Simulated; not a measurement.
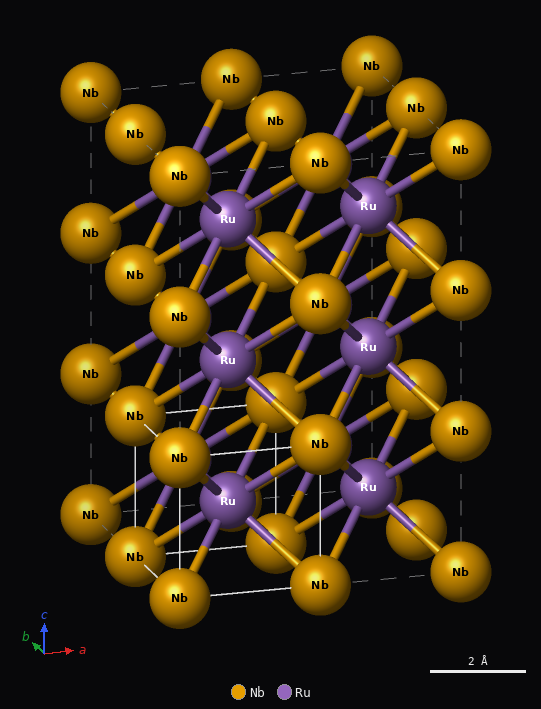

Drawn in the ball-and-stick manner and seen from a general direction. Shown are 2×2×3 repeats of the conventional unit cell, one of them outlined in solid lines.

Notes on the structure:

It has the composition NbRu. The atoms follow space group Pm-3m (No. 221); the Bravais lattice is primitive cubic. Type of structure: caesium chloride (CsCl, B2) type. With Z = 1, the cell contains 1 Nb, 1 Ru. Each Nb atom is coordinated by eight Ru in a cubic arrangement at about 2.7 Å. Each Ru atom is coordinated by eight Nb in a cubic arrangement at about 2.7 Å. Some metal-metal contacts may not be counted. The bonds build a three-dimensional framework.

Its origin is a structure as deposited in the Crystallography Open Database. The cell was then strained or its atoms displaced on purpose. It was run through an electronic-structure code as a DFT input.

At this level of theory the cell isn't at rest (compressed, at 13 GPa), so its distances can differ from those at equilibrium, the more so the softer the solid.

The run behind this (2 atoms in its input) took 2.8 s (wall time) on one thread (processor not recorded). The program was a development build.
